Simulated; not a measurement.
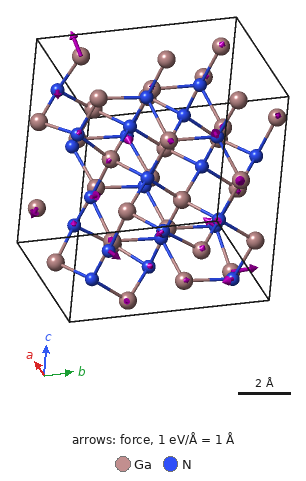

Starting geometry of a defect cell of composition Ga₂₅N₂₃ (cell charge −1) with the computed forces as purple arrows. Style: ball-and-stick. Shown: the cell of the calculation, from a free direction.

Case: Ga on a N site (b), charge -1, atoms relaxed at the host's cell.

These are results of an electronic-structure code, DFT PBE, scalar-relativistic, plane waves, PAW, not measurements. (plane-wave cutoff 420 eV; k-point mesh 2 × 2 × 2; occupations gaussian; smearing width 0.01 eV; mesh shifted by (0.5, 0.5, 0.5); collinear spin; atoms relaxed in a fixed cell; force threshold 0.025 eV/Å; at most 45 steps)

What follows when this structure is relaxed?

Answer. It isn't relaxed: the largest force vector, on Ga atoms, is 1.09 eV/Å. The final displacements follow the starting forces only in part (cosine between the two patterns 0.79). The energy falls by 0.169 eV per cell of the calculation in 3 geometry steps. The largest force component goes from 0.97 to 0.013 eV/Å. The largest move is that of a Ga atom, 0.050 Å along [−1 −1 −1]. Largest moves by element: Ga 0.050 Å, N 0.037 Å. The cell stays as it was. Near-neighbour distances that change, for instance: Ga–Ga 2.299 → 2.245 Å, Ga–N 1.933 → 1.960 Å, Ga–N 1.959 → 1.939 Å, Ga–N 1.958 → 1.979 Å. Bond angles that change, for instance: Ga–Ga–N 99.6° → 102.4°, Ga–Ga–N 100.2° → 102.8°, N–Ga–N 112.8° → 115.2°. The run took of the order of 6 core-minutes on a shared host.

Limits of the set-up: the periodic images lie only 8.3 Å apart, so the values are limited by the cell's size; the cell is charged, on a uniform background, and energies carry no finite-size correction.
